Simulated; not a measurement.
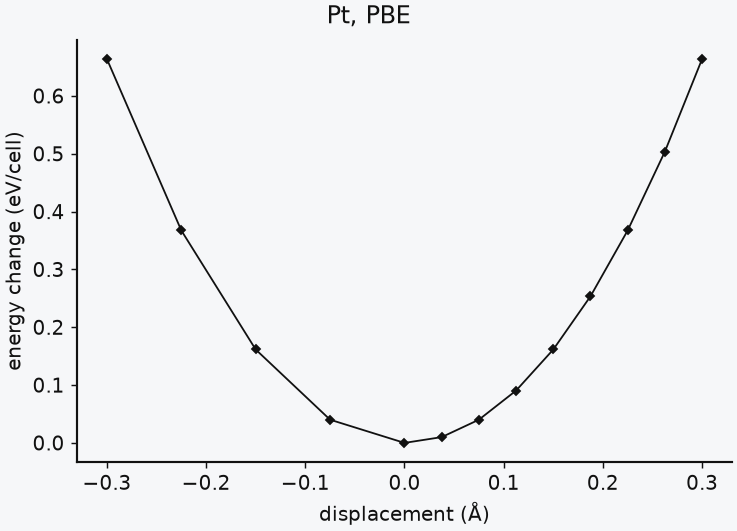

Plotted: energy change against displacement for Pt, space group Fm-3m (No. 225).

The given structure:
```
CELL_PARAMETERS angstrom
0.00000 3.91580 3.91580
3.91580 0.00000 3.91580
3.91580 3.91580 0.00000
ATOMIC_POSITIONS crystal
Pt 0.00000 0.00000 0.00000
Pt 0.00000 0.00000 0.50000
Pt 0.00000 0.50000 0.00000
Pt 0.00000 0.50000 0.50000
Pt 0.50000 0.00000 0.00000
Pt 0.50000 0.00000 0.50000
Pt 0.50000 0.50000 0.00000
Pt 0.50000 0.50000 0.50000
```

Calculation: one atom of a crystal moved along a line, all else fixed, by plane-wave density functional theory with PAW datasets, free energies less that of the undisturbed cell, pressure positive in compression; scalar-relativistic. Level: PBE, no spin polarisation.

- wave cutoff: 420 eV
- k mesh: 10×10×10
- occupations: Gaussian
- smearing width: 0.15 eV
- k shift: (0, 0, 0) (mesh steps)
- start: as given
- moved atom: 1
- direction: (0.7071, 0.7071, 0) (Cartesian unit vector)

The points at displacement −0.225, −0.075, 0.15 and 0.3 follow from computed ones by symmetry.

From this curve and the settings, what does the calculation give for the force along the direction (sum over moved atoms) and pressure at the same points?

The force along the direction (sum over moved atoms) falls from 4.60 eV/Å at displacement −0.3000 Å to −4.60 eV/Å at 0.3000 Å, and changes sign near 0.000 Å. The pressure goes from 15.160 GPa at displacement −0.3000 Å to 15.160 GPa at 0.3000 Å, not monotonically, with a low of 11.555 GPa at 0.0000 Å.

| displacement (Å) | force along the direction (sum over moved atoms) (eV/Å) | pressure (GPa) |
| --- | --- | --- |
| −0.3000 | 4.60 | 15.160 |
| −0.2250 | 3.33 | 13.570 |
| −0.1500 | 2.17 | 12.447 |
| −0.0750 | 1.07 | 11.777 |
| 0.0000 | 0.00 | 11.555 |
| 0.0375 | −0.53 | 11.610 |
| 0.0750 | −1.07 | 11.777 |
| 0.1125 | −1.62 | 12.056 |
| 0.1500 | −2.17 | 12.447 |
| 0.1875 | −2.74 | 12.951 |
| 0.2250 | −3.33 | 13.570 |
| 0.2625 | −3.95 | 14.305 |
| 0.3000 | −4.60 | 15.160 |

Caveats: reference crystal is not relaxed.

Cost: 9 of the runs behind this (PBE single point; inputs of 8 atoms) took 16 s to 2.5 min of wall time each (median 1.7 min), on 2 threads of Arm Neoverse V2 or Intel Xeon at 2.5 GHz (Skylake/Cascade Lake). Launch command: `dft run input.yaml --threads 2 --pin off --max-ram 5120MiB --backend cpu --events-out ev --progress --plain --runs-dir out`. The hosts were shared with other jobs. The program was a development build.
